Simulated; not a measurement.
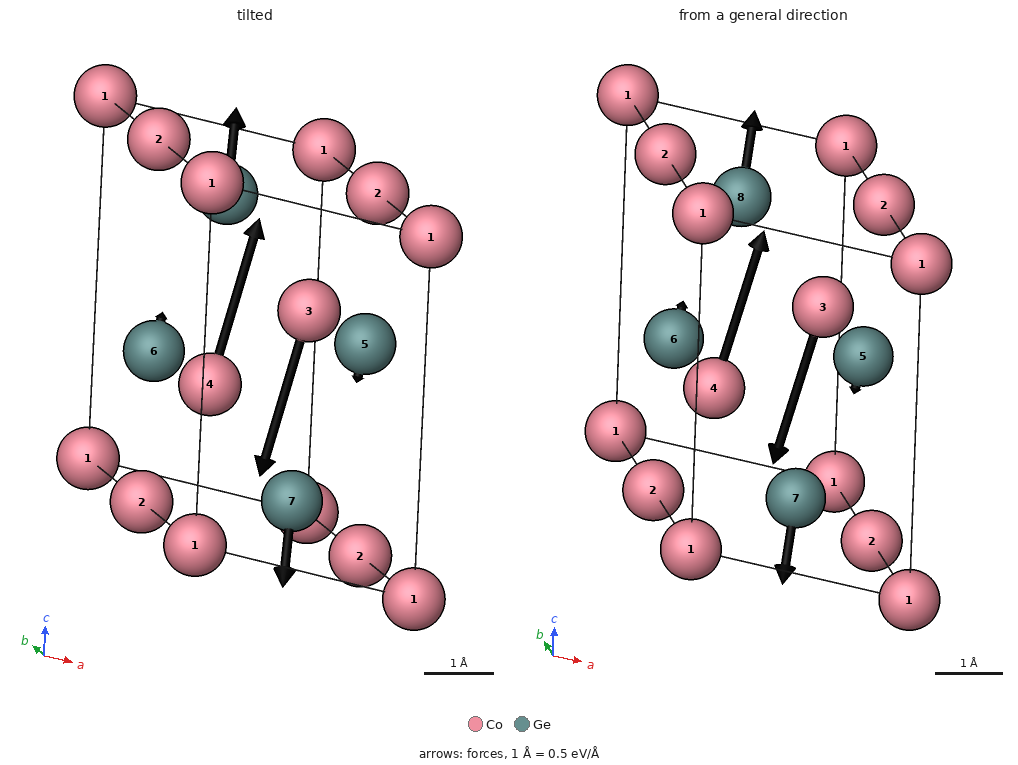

Crystal structure, spheres-only style, seen slightly off an axis and from a general direction. Atoms at the boundary of the cell (the run's own, in a reduced setting) (the box) are drawn once for each face, edge or corner they touch. The arrows are the computed forces on the atoms.

System: CoGe. Calculation details: DFT PBEsol, scalar-relativistic, plane waves, PAW; E_cut = 420 eV, k-points about 0.16 Å⁻¹ apart, Gaussian smearing of 0.15 eV, no spin polarisation (a spin-restricted run, not always the ground state).

Question: Has this structure been optimised to equilibrium?

Answer: No. The atoms still feel forces of up to about 1.1 eV/Å, far above a usual threshold of 0.01 to 0.03 eV/Å.

Question: Which atom has the biggest force on it?

Answer: Co3 and Co4, about 1.1 eV/Å.

The structure was taken from a structure listed in the Materials Project. The cell was then strained or its atoms displaced on purpose. A calculation with the program used it as input.

Cost: the PBEsol single point behind this (8 atoms in its input) took 40 s of wall time on 2 threads of Intel Xeon 6975P-C (Granite Rapids), with a peak memory of 1.7 GiB. The host was shared, and the program was a development build.
